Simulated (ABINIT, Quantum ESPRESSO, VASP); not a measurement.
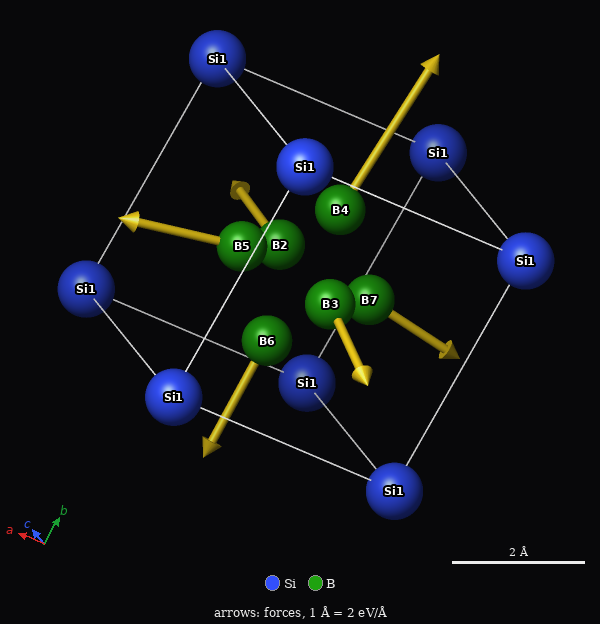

SiB₆ (7 atoms) with its atoms moved off their places at random, by some hundredths of an ångström. The arrows are the forces from VASP (PBE potentials, release 64 Si, B). The parent cell is a structure as deposited in the Crystallography Open Database.

```
Si B
1.0
     4.13000    0.00000    0.00000
     0.00000    4.13000    0.00000
     0.00000    0.00000    4.13000
Si B
1 6
Direct
  0.99267 0.99778 0.99561
  0.49328 0.49301 0.78649
  0.50197 0.50369 0.20470
  0.50470 0.77719 0.49297
  0.78747 0.50343 0.49185
  0.49732 0.20994 0.49804
  0.20735 0.50418 0.50028
```

The same cell was run in three programs or potential sets. Alike in all runs: functional PBE; k mesh 7 × 7 × 7 on the run's cell of 7 atoms; occupations fermi-dirac, width 0.05 eV; no spin polarisation; no spin-orbit coupling. The table gives the size of the force on four of the seven atoms, with the net force on the cell removed.

| program | force on B3 (eV/Å) | force on B4 (eV/Å) | force on B5 (eV/Å) | force on B6 (eV/Å) |
| --- | --- | --- | --- | --- |
| VASP (PBE potentials, release 64 Si, B) | 2.948 | 4.915 | 3.307 | 3.356 |
| ABINIT (JTH PAW PBE v2.0) | 2.979 | 4.954 | 3.338 | 3.391 |
| Quantum ESPRESSO (SSSP 1.3 efficiency) | ? | ? | ? | ? |

What does Quantum ESPRESSO (SSSP 1.3 efficiency) give?

Answer. 2.880 eV/Å on B3, 4.825 eV/Å on B4, 3.232 eV/Å on B5 and 3.292 eV/Å on B6. The medians of the other rows are 2.964, 4.934, 3.322, 3.374 eV/Å.

How well do the programs agree?

Answer. The force on B4, the largest, spans 4.825 to 4.954 eV/Å. Against the median force vectors, the rows deviate by 0.031 eV/Å rms as a rule, and Quantum ESPRESSO (SSSP 1.3 efficiency) most, by 0.067 eV/Å. With one functional throughout, the spread comes from potentials, basis sets and numerical settings. Deviations count direction as well as size.

Wall times with 7 atoms in the input: PBE single point in Quantum ESPRESSO, 2.8 min on one thread of Arm Neoverse V1. The times give a sense of scale. The hosts were shared with other jobs. Quantum ESPRESSO was version 7.5.
